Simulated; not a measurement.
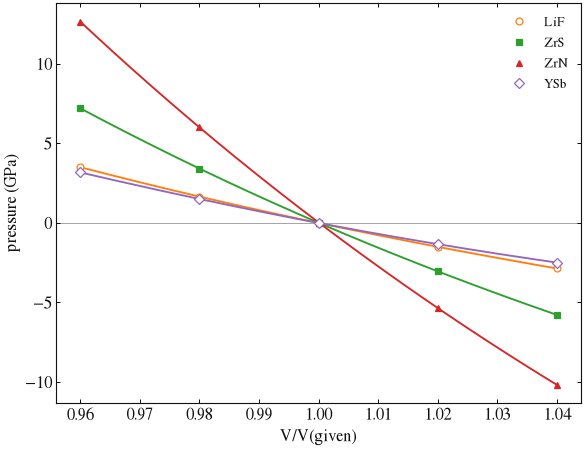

The plot gives the computed pressure against V/V(given), with one curve for each compound, for LiF, YSb, ZrN and ZrS (all in space group Fm-3m (No. 225)).

Computed with an electronic-structure code: plane-wave density functional theory, PAW datasets, Gaussian smearing 0.05 eV: equation of state, the given zero-pressure cell scaled in volume with shape and atoms relaxed (as far as symmetry leaves them free). Level: PBEsol with D3(BJ), no spin polarisation.

exact exchange fraction 0; fraction rule fixed; exchange screening 0 1/Å; wave cutoff 420 eV.

Settings that differ: LiF: k mesh 10×10×10; ZrS: k mesh 8×8×8; ZrN: k mesh 8×8×8; YSb: k mesh 6×6×6; V(given) differs: LiF 7.72 Å³/atom, ZrS 16.67 Å³/atom, ZrN 11.55 Å³/atom, YSb 27.46 Å³/atom.

### For LiF: what does the pressure do across the range?

It falls from 3.50 GPa at V/V(given) 0.96 to −2.87 GPa at 1.04, and changes sign near 1.00.

### For ZrS: how does the pressure vary with V/V(given)?

It falls from 7.20 GPa at V/V(given) 0.96 to −5.79 GPa at 1.04, and changes sign near 1.00.

Caveats: no spin-orbit coupling, which matters for these elements (YSb).

The computed values:

LiF:
```tsv
V/V(given)	pressure (GPa)
0.96	3.50
0.98	1.65
1.00	-0.01
1.02	-1.51
1.04	-2.87
```

ZrS:
```tsv
V/V(given)	pressure (GPa)
0.96	7.20
0.98	3.41
1.00	0.00
1.02	-3.05
1.04	-5.79
```

ZrN:
```tsv
V/V(given)	pressure (GPa)
0.96	12.65
0.98	6.00
1.00	0.02
1.02	-5.36
1.04	-10.19
```

YSb:
```tsv
V/V(given)	pressure (GPa)
0.96	3.17
0.98	1.50
1.00	-0.01
1.02	-1.34
1.04	-2.50
```

Timing: 20 of the runs behind this (inputs of 2 atoms) took 0.33 to 0.47 s of wall time each (median 0.37 s), on 4 threads of Arm Neoverse V1 or Arm Neoverse V2. Launch command: `dft run input.yaml --threads 4 --pin off --max-ram 8192MiB --backend cpu --events-out ev --progress --plain --runs-dir out`. The hosts were shared, and the program was a development build.
